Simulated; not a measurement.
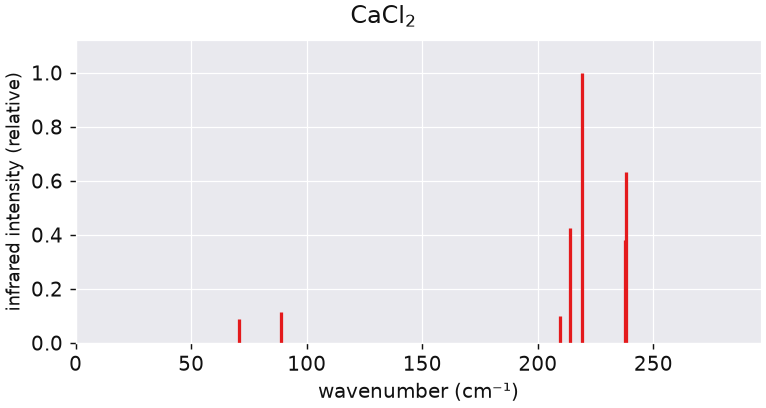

Plotted: infrared spectrum of the zone-centre phonons for CaCl₂, space group Pnnm (No. 58). The spectrum is scaled to its strongest line. These are zero-field (TO) frequencies; inactive modes don't show.

Structure:
```yaml
crystal:
  lattice:
    - [6.19321, 0.00000, 0.00000]
    - [0.00000, 6.42102, 0.00000]
    - [0.00000, 0.00000, 4.12428]
  atoms:
    - { symbol: Ca, position: [0.50000, 0.50000, 0.50000] }
    - { symbol: Ca, position: [0.00000, 0.00000, 0.00000] }
    - { symbol: Cl, position: [0.77235, 0.16674, 0.50000] }
    - { symbol: Cl, position: [0.22765, 0.83326, 0.50000] }
    - { symbol: Cl, position: [0.72765, 0.66674, 0.00000] }
    - { symbol: Cl, position: [0.27235, 0.33326, 0.00000] }
```

Calculation: perturbation theory at the zone centre of a relaxed insulator, optical modes (intensities summed over a level), dielectric tensors and Born charges, a negative frequency is imaginary, spin-unpolarised plane waves. Level: PBEsol.

| setting | value |
| --- | --- |
| periodic directions | 3 |
| potentials | PAW |
| wave cutoff | 420 eV |
| k mesh | 4×4×6 |

### Which are the strongest infrared lines?

The strongest infrared line is at 219.1 cm⁻¹, followed by 238.2 (63 % of it), 213.9 (43 % of it) and 237.7 (38 % of it).

The computed values:

```json
{"frequency (cm⁻¹)": "41.7", "infrared ((debye/Å)²/amu)": "0"}
{"frequency (cm⁻¹)": "70.7", "infrared ((debye/Å)²/amu)": "1.04"}
{"frequency (cm⁻¹)": "72.7", "infrared ((debye/Å)²/amu)": "0"}
{"frequency (cm⁻¹)": "89.0", "infrared ((debye/Å)²/amu)": "1.37"}
{"frequency (cm⁻¹)": "104.8", "infrared ((debye/Å)²/amu)": "0"}
{"frequency (cm⁻¹)": "153.3", "infrared ((debye/Å)²/amu)": "0"}
{"frequency (cm⁻¹)": "155.1", "infrared ((debye/Å)²/amu)": "0"}
{"frequency (cm⁻¹)": "204.0", "infrared ((debye/Å)²/amu)": "0"}
{"frequency (cm⁻¹)": "209.4", "infrared ((debye/Å)²/amu)": "1.19"}
{"frequency (cm⁻¹)": "213.9", "infrared ((debye/Å)²/amu)": "5.05"}
{"frequency (cm⁻¹)": "219.1", "infrared ((debye/Å)²/amu)": "11.8"}
{"frequency (cm⁻¹)": "222.7", "infrared ((debye/Å)²/amu)": "0"}
{"frequency (cm⁻¹)": "237.7", "infrared ((debye/Å)²/amu)": "4.5"}
{"frequency (cm⁻¹)": "238.2", "infrared ((debye/Å)²/amu)": "7.5"}
{"frequency (cm⁻¹)": "246.0", "infrared ((debye/Å)²/amu)": "0"}
```

Run time: the PBEsol phonon run behind this took 1.8 min of wall time on 2 threads of AMD EPYC 7R13 (Zen 3), with a peak memory of 1.6 GiB. Command: `dft run input.yaml --threads 2 --pin off --max-ram 18432MiB --backend cpu --events-out ev --progress --plain --runs-dir out`. The host was shared with other jobs. The program was a development build.
